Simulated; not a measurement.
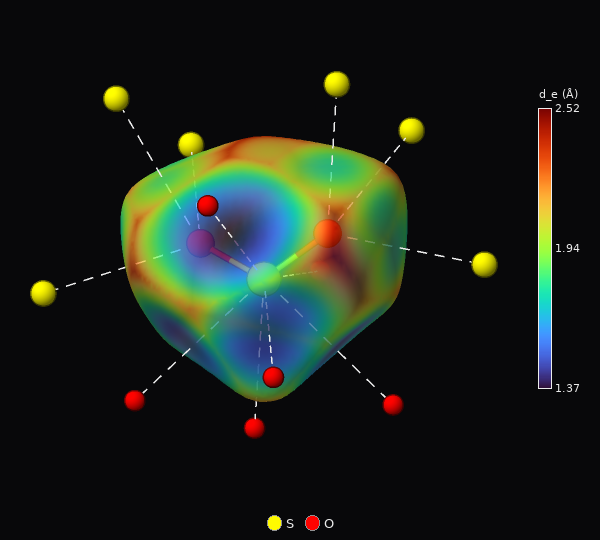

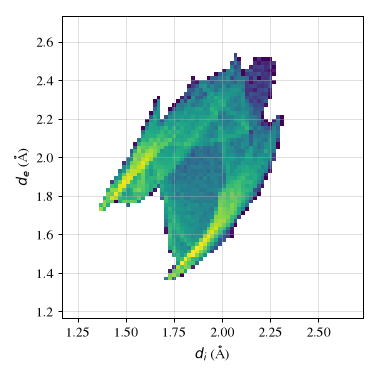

Hirshfeld surface computed for the SO₂ molecule in SO2 (Aea2, No. 41), coloured by d_e. Dashed lines lead to the closest neighbours outside. The second picture is its fingerprint plot, coloured by area on a logarithmic scale (dark little, yellow much).

The surface is where the fragment's share of the procrystal density (the sum of the densities of spherically averaged neutral Hartree-Fock atoms) equals one half. d_i and d_e are the distances from the surface to the nearest nucleus inside and outside. Van der Waals radii (Alvarez): S 1.89 Å, O 1.50 Å.

The cell is taken from coordinates from a relaxation with the program, DFT, PBE-D4, plane waves, PAW.

```cif
data_structure
_symmetry_space_group_name_H-M 'Aea2'
_symmetry_Int_Tables_number 41
_cell_length_a 6.0798
_cell_length_b 5.8904
_cell_length_c 6.1708
_cell_angle_alpha 90.000
_cell_angle_beta 90.000
_cell_angle_gamma 90.000
_cell_volume 220.99
loop_
_atom_site_label
_atom_site_type_symbol
_atom_site_symmetry_multiplicity
_atom_site_Wyckoff_symbol
_atom_site_fract_x
_atom_site_fract_y
_atom_site_fract_z
_atom_site_occupancy
S1 S 4 a 0.00000 0.50000 0.49617 1
O1 O 8 b 0.13886 0.15434 0.11992 1
```

Which contact with the surroundings is the closest relative to the atoms' sizes?

S···O at 3.09 Å, 91 % of the sum of the van der Waals radii.

How is the surface shared among contacts (both directions of a pair summed)?

O···O 51 %, O···S 49 %.

Give the size and shape of the surface.

It encloses about 52 Å³, has an area of about 71 Å² and a globularity of 0.94 (1 for a sphere).

Where does the fingerprint reach closest to the origin?

The smallest d_i + d_e is about 3.1 Å, which belongs to the shortest contact, S···O at 3.09 Å; d_e runs from 1.37 to 2.52 Å.
